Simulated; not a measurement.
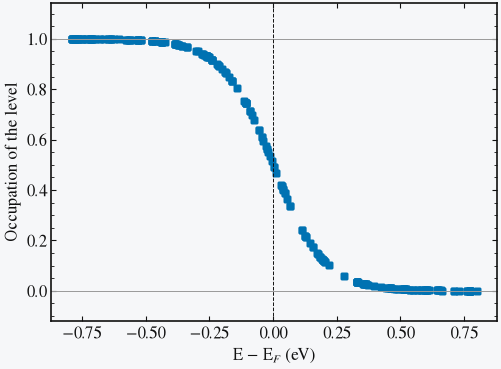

Occupations of the one-electron levels of the k mesh against their energy, from a run on In$_{2}$Ni$_{3}$S$_{2}$, space group R-3m, 14 atoms in the cell, with the program.

Which smearing scheme was used (Fermi-Dirac, Gaussian, Methfessel-Paxton or cold), and about what width?

Answer. Fermi-Dirac smearing with a width of 0.1 eV. The occupations stay between 0 and 1 and have long exponential tails; the slope at the Fermi level is 1/(4 × width).

The run behind this (14 atoms in its input) needed 8.4 min (wall time) on one thread of Arm Neoverse V2. The host was shared with other jobs. The program was a development build.
